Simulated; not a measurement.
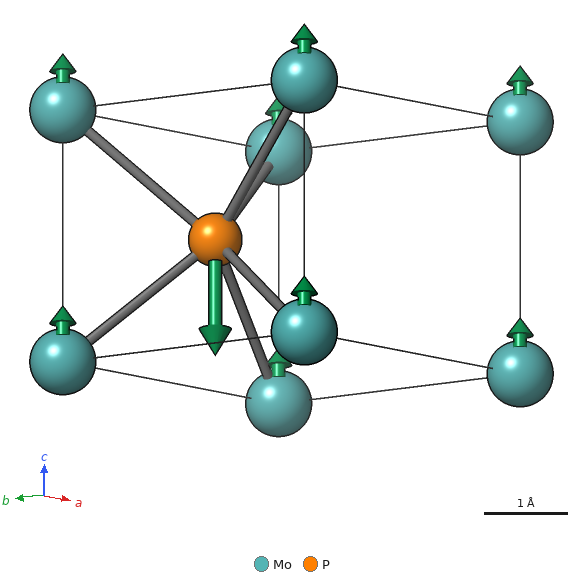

The lowest optical mode of a crystal of MoP relaxed at −1 GPa, space group P-6m2 (No. 187), at the zone centre. Displacements are drawn as green arrows; their common scale and sign are arbitrary. A ball-and-stick model of the cell of the calculation, seen from a free direction.

These are results of DFT LDA, scalar-relativistic, plane waves, PAW, not measurements.

Input
```yaml
crystal:
  lattice:
    - [3.1994466132, 0.0, 0.0]
    - [-1.5997233066, 2.7708020451, 0.0]
    - [0.0, 0.0, 3.1573004769]
  atoms:
    - { symbol: Mo, position: [0.0, 0.0, 0.0] }
    - { symbol: P, position: [0.3333333333, 0.6666666667, 0.5] }
basis:
  ecutwfc: 420
kpoints:
  mp_grid: { grid: [18, 18, 14] }
hamiltonian:
  xc: lda
scf:
  occupations: { method: fermi_dirac, width: 0.15 }
output:
  eigenvalues: true
phonons:
  method: dfpt
  eigenvectors: true
```

Command:
```bash
dft run input.yaml --threads 1 --pin off --max-ram 3072MiB --backend cpu --events-out ev --progress --plain --runs-dir out
```

The frequencies depend somewhat on the k-mesh and the smearing.

### Is this crystal at a minimum with respect to the drawn distortion?

Yes: this softest mode has a real frequency, and so have all others here. That speaks for this wave vector alone: the rest of the zone isn't judged here. This is the A₂″ mode at 50.5 meV, the lowest optical level, infrared-active by symmetry. The P sublattice moves against the Mo sublattice, along c; the kinetic energy is shared as P 76 %, Mo 24 %. In this calculation the crystal has no gap, so free carriers would screen its infrared response.

The LDA phonon run behind this needed 56 s (wall time) on one thread of Intel Xeon 6975P-C (Granite Rapids), with a peak memory of 1.1 GiB. The host was shared with other jobs. The program was a development build.
